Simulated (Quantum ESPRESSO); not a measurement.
## A series of single points on O

System: O (R-3m, 2 atoms in the cell).
Method: Kohn-Sham DFT of a periodic cell, PBE, SSSP 1.3 efficiency PBE, no spin polarisation (Quantum ESPRESSO 7.5).

The 7 runs differ only in the geometry, by an even scaling of the cell at fixed fractional positions. The structure derives from a Materials Project entry.

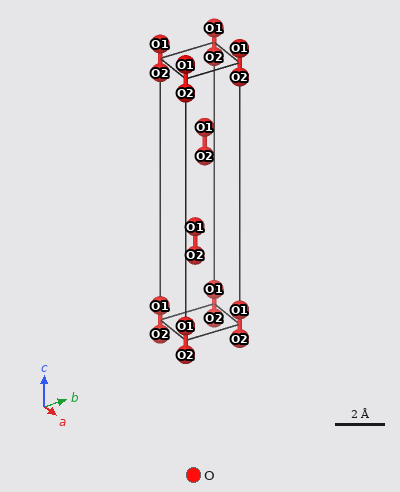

Figure 1. The structure of run 4 (ball-and-stick view of the cell 3 times as large as that of the calculation, set on its symmetry axes, seen slightly off an axis; atoms are numbered from 1 in the order of the input).

### Input of run 4
```
&CONTROL
  calculation = 'scf'
  prefix = 'pwscf'
  outdir = './tmp'
  pseudo_dir = './pseudo'
  tprnfor = .true.
  tstress = .true.
  disk_io = 'nowf'
/
&SYSTEM
  ibrav = 0
  nat = 2
  ntyp = 1
  ecutwfc = 55
  ecutrho = 440
  nbnd = 12
  occupations = 'smearing'
  smearing = 'fd'
  degauss = 0.00367493
/
&ELECTRONS
  conv_thr = 4d-10
  electron_maxstep = 120
  mixing_beta = 0.5
/
ATOMIC_SPECIES
O     15.9990 O.pbe-n-kjpaw_psl.0.1.UPF
CELL_PARAMETERS angstrom
   1.6749479049    0.9670316238    3.7319995215
  -1.6749479049    0.9670316238    3.7319995215
   0.0000000000   -1.9340632475    3.7319995215
ATOMIC_POSITIONS crystal
O      0.0546147200    0.0546147200    0.0546147200
O      0.9453852800    0.9453852800    0.9453852800
K_POINTS automatic
9 9 9 0 0 0
```

Command:
```bash
OMP_NUM_THREADS=1 pw.x -in pw.in > pw.out
```

Lattice vectors (Å) and fractional positions of run 4:
```
   1.674948    0.967032    3.732000
  -1.674948    0.967032    3.732000
   0.000000   -1.934063    3.732000
O   0.054615  0.054615  0.054615
O   0.945385  0.945385  0.945385
```

Run 2 differs from it as follows:
```diff
-   1.6749479049    0.9670316238    3.7319995215
-  -1.6749479049    0.9670316238    3.7319995215
-   0.0000000000   -1.9340632475    3.7319995215
+   1.6523106988    0.9539620267    3.6815609125
+  -1.6523106988    0.9539620267    3.6815609125
+   0.0000000000   -1.9079240534    3.6815609125
```

### Results, with one run withheld

| run | volume per atom (Å³) | free energy per atom, from the lowest run given (meV) | pressure (GPa) |
| --- | --- | --- | --- |
| 1 | 17.046 | 0.00 | 0.58 |
| 2 | 17.409 | ? | ? |
| 3 | 17.772 | 1.81 | −1.71 |
| 4 | 18.134 | 6.39 | −2.69 |
| 5 | 18.497 | 13.06 | −3.56 |
| 6 | 18.860 | 21.63 | −4.35 |
| 7 | 19.223 | 31.91 | −5.06 |

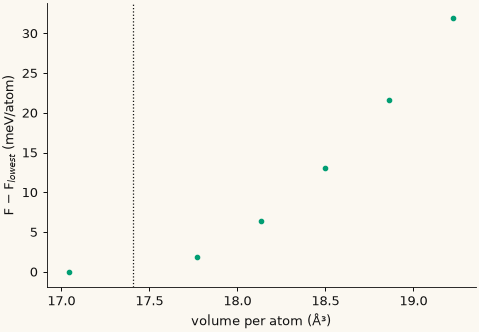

Figure 2. Free energy per atom of the runs given; the dotted line marks run 2.

Estimate the energy of run 2 from the others.

A cubic polynomial in V^(−2/3) (the Birch–Murnaghan form), fitted to the 6 runs given, misses them by at most 0.01 meV per atom. With x = V^(−2/3) − 0.14436 Å⁻², it reads F = 7.9812 − 3248.7 x + 3.0699e+05 x² + 2.4337e+05 x³ (meV per atom). At run 2 it gives −0.41 meV per atom, and the run itself gives −0.40. The slope of the fit gives a pressure −dF/dV of −0.42 GPa there, and the run prints −0.63 GPa. The two needn't agree exactly: the fit is approximate, and the printed stress carries an error of its own. The fit has its minimum at 17.279 Å³ per atom, where V d²F/dV² gives 57.3 GPa. Cell shape and fractional positions are held, so this is the stiffness under even scaling; the relaxed bulk modulus wasn't computed and can be far lower in a crystal of layers, chains or molecules like this one.

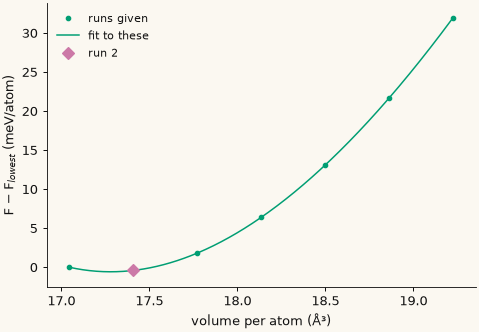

Figure 3. The fit and the withheld run.

### Some lines of the output (run 2)
```
[...]
     unit-cell volume          =     234.9647 (a.u.)^3
     number of k points=    85  Fermi-Dirac smearing, width (Ry)=  0.0037
     total energy              =     -82.98928110 Ry
     total energy              =     -82.99229046 Ry
     total energy              =     -82.99304407 Ry
     total energy              =     -82.99306205 Ry
     total energy              =     -82.99306267 Ry
     total energy              =     -82.99306293 Ry
     total energy              =     -82.99306294 Ry
     the Fermi energy is    -0.4257 ev
!    total energy              =     -82.99306294 Ry
     The total energy is F=E-TS. E is the sum of the following terms:
     Computing stress (Cartesian axis) and pressure
          total   stress  (Ry/bohr**3)                   (kbar)     P=       -6.26
```

Cost: 7 timed runs behind this (PBE single point; inputs of 2 atoms) took 47 to 55 s of wall time each (median 53 s), on one thread of Intel Xeon Platinum 8259CL (Skylake/Cascade Lake). The hosts were shared with other jobs, which can slow a run.
